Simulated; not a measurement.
```yaml
crystal:
  lattice:
    - [5.05731, 0.00000, 0.00000]
    - [-2.52866, 4.37976, 0.00000]
    - [0.00000, 0.00000, 13.62508]
  atoms:
    - { symbol: Ga, position: [0.66667, 0.33333, 0.18910] }
    - { symbol: Ga, position: [0.33333, 0.66667, 0.52243] }
    - { symbol: Ga, position: [0.00000, 0.00000, 0.85577] }
    - { symbol: Ga, position: [0.33333, 0.66667, 0.31090] }
    - { symbol: Ga, position: [0.00000, 0.00000, 0.64423] }
    - { symbol: Ga, position: [0.66667, 0.33333, 0.97757] }
    - { symbol: Ga, position: [0.00000, 0.00000, 0.14423] }
    - { symbol: Ga, position: [0.66667, 0.33333, 0.47757] }
    - { symbol: Ga, position: [0.33333, 0.66667, 0.81090] }
    - { symbol: Ga, position: [0.33333, 0.66667, 0.02243] }
    - { symbol: Ga, position: [0.00000, 0.00000, 0.35577] }
    - { symbol: Ga, position: [0.66667, 0.33333, 0.68910] }
    - { symbol: O, position: [0.96983, 0.33333, 0.08333] }
    - { symbol: O, position: [0.63650, 0.66667, 0.41667] }
    - { symbol: O, position: [0.30316, 0.00000, 0.75000] }
    - { symbol: O, position: [0.66667, 0.63650, 0.08333] }
    - { symbol: O, position: [0.33333, 0.96983, 0.41667] }
    - { symbol: O, position: [0.00000, 0.30316, 0.75000] }
    - { symbol: O, position: [0.36350, 0.03017, 0.08333] }
    - { symbol: O, position: [0.03017, 0.36350, 0.41667] }
    - { symbol: O, position: [0.69684, 0.69684, 0.75000] }
    - { symbol: O, position: [0.69684, 0.00000, 0.25000] }
    - { symbol: O, position: [0.36350, 0.33333, 0.58333] }
    - { symbol: O, position: [0.03017, 0.66667, 0.91667] }
    - { symbol: O, position: [0.00000, 0.69684, 0.25000] }
    - { symbol: O, position: [0.66667, 0.03017, 0.58333] }
    - { symbol: O, position: [0.33333, 0.36350, 0.91667] }
    - { symbol: O, position: [0.30316, 0.30316, 0.25000] }
    - { symbol: O, position: [0.96983, 0.63650, 0.58333] }
    - { symbol: O, position: [0.63650, 0.96983, 0.91667] }
```

Space group R-3c; a structure taken from a database or generated by program, which may or may not match a known phase.

Theory: DFT PBE, scalar-relativistic, plane waves, PAW.

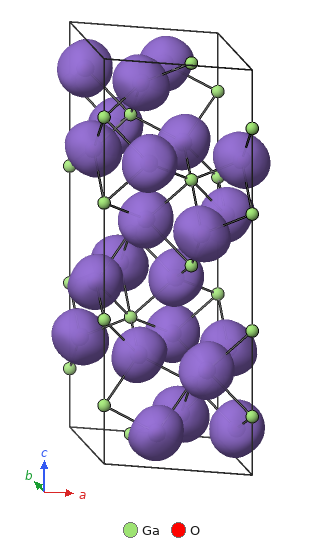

Ga2O3. Isosurface of the electron localisation function at 0.6 (purple), seen slightly off an axis. Core shells and regions of very low density are left out. Sticks mark near contacts.

**Where are the electrons localised?**

At this value the surface marks out 18 regions wrapped around O (the valence shell of each), counted in one cell of 30 atoms. Any copies at cell faces, edges or corners count once. Profiles from the grid: Ga–O (1.95 Å): the ELF peaks at about 0.85 in the valence shell of O, 0.6 Å from its nucleus, and is about 0.35 at the midpoint. Ga–O (2.10 Å): the ELF peaks at about 0.85 in the valence shell of O, 0.6 Å from its nucleus, and is about 0.25 at the midpoint; no shared electron pair shows on this line.

Timing: the PBE single point behind this (10 atoms in its input) took 3.1 min (wall time) on one thread of Intel Xeon Platinum 8259CL (Skylake/Cascade Lake), with a peak memory of 0.69 GiB. Command: `dft run input.yaml --threads 1 --pin off --max-ram 2560MiB --backend cpu --events-out ev --progress --plain --runs-dir out`. The host was shared with other jobs. The program was a development build.
